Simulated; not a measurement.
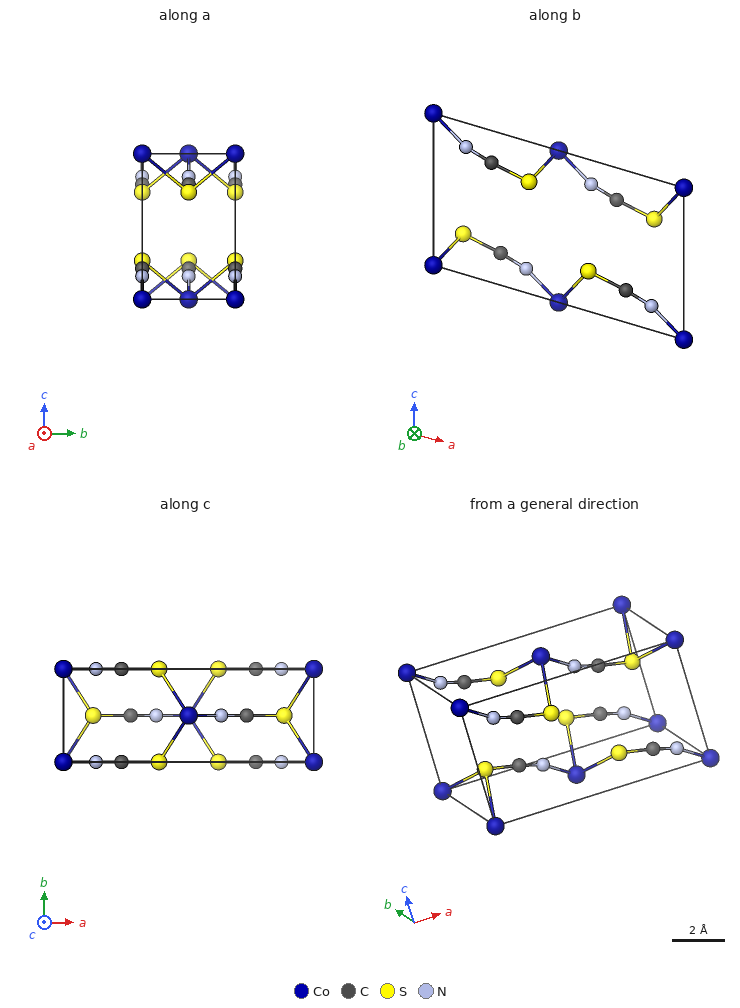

This ball-and-stick model is shown along the a axis, along the b axis, along the c axis and from a general direction. The outline marks the conventional unit cell.

Which compound is drawn?

CoC2S2N2. The cell holds 2 Co, 4 C, 4 S, 4 N, counting shared atoms by their share.

What are the crystal system and the lattice centring?

Base-centred monoclinic.

What is the Hermann-Mauguin symbol of the space group?

C2/m (No. 12), with Co on 2a, C on 4i, S on 4i and N on 4i.

To which atoms is each C bonded?

One S and one N in a nearly linear arrangement (about 1.6 Å to S, 1.2 Å to N).

What is the topology of the bonding, in broad terms?

The contacts within bonding distance build CoC2S2N2 layers parallel to (001).

It goes back to a structure based on an entry of the Crystallography Open Database. This is the structure after a relaxation with DFT PBE+D3(BJ), scalar-relativistic, plane waves, PAW.

Time and hardware: the PBE+D3(BJ) cell relaxation behind this (7 atoms in its input) took 14 min of wall time on one thread (processor not recorded). The program was a development build.
